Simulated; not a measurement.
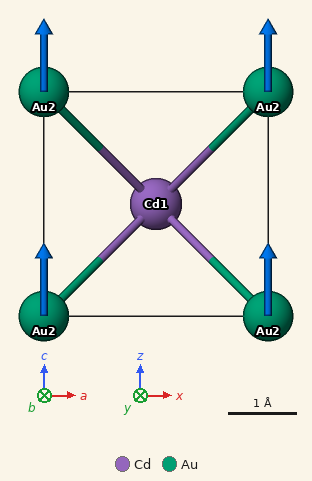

Crystalline CdAu (Pm-3m): the whole Au sublattice is shifted rigidly, along Cartesian [0 0 1], all else fixed. The picture shows the reference cell. The blue arrows give the direction of positive displacement. Style: ball-and-stick. Shown: the cell of the calculation, along the b axis.

Computed with DFT PBEsol, scalar-relativistic, plane waves, PAW. Set-up: plane-wave cutoff 420 eV; k-point mesh 14 × 14 × 14; occupations gaussian; smearing width 0.15 eV; no spin polarisation. Energies (free energies at the smearing named) are counted from the cell as listed in its source, which wasn't relaxed.

The input:
```yaml
crystal:
  lattice:
    - [3.34, 0.0, 0.0]
    - [0.0, 3.34, 0.0]
    - [0.0, 0.0, 3.34]
  atoms:
    - { symbol: Cd, position: [0.5, 0.5, 0.5] }
    - { symbol: Au, position: [0.0, 0.0, 0.0] }
basis:
  ecutwfc: 420
kpoints:
  mp_grid: { grid: [14, 14, 14] }
hamiltonian:
  xc: pbesol
scf:
  occupations: { method: gaussian, width: 0.15 }
output:
  forces: true
  stress: true
  eigenvalues: true
  write_density: true
  write_potential: true
  elf: true
  volumetric_format: npy
```

Command:
```bash
dft run input.yaml --threads 1 --pin off --max-ram 2560MiB --backend cpu --events-out ev --progress --plain --runs-dir out
```

What energies does the calculation give (the displacement: −0.5000, −0.3750, −0.2500, −0.1250, 0.0000, 0.0625, 0.1250, 0.1875, 0.2500, 0.3125, 0.3750, 0.4375, 0.5000 Å)?

```csv
displacement (Å),E − E(ref) (meV/cell)
−0.5000,432
−0.3750,244
−0.2500,109
−0.1250,27
0.0000,0
0.0625,7
0.1250,27
0.1875,61
0.2500,109
0.3125,170
0.3750,244
0.4375,331
0.5000,432
```

Points that are alike by symmetry were computed once.

Of the computed points the lowest is at the displacement 0.00 Å, 0 meV/cell. At the ends of the scan the energy is 432 meV/cell (−0.50 Å) and 432 meV/cell (0.50 Å). A fit over the points gives a curvature at zero of about 3.5 eV/Å² per cell. The well is symmetric. At the highest point the shortest interatomic distance is 2.64 Å, against 2.89 Å in the reference. The distortion takes the space group from Pm-3m to P4mm.

As a plot (hollow markers are points alike by symmetry):

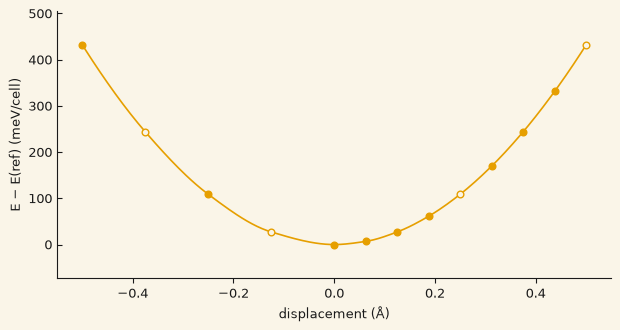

Cost: 9 of the runs behind this (PBEsol single point; inputs of 2 atoms) took 5 to 21 s of wall time each (median 15 s), on one thread of Arm Neoverse V2. The hosts were shared, so the times are rough. The program was a development build.
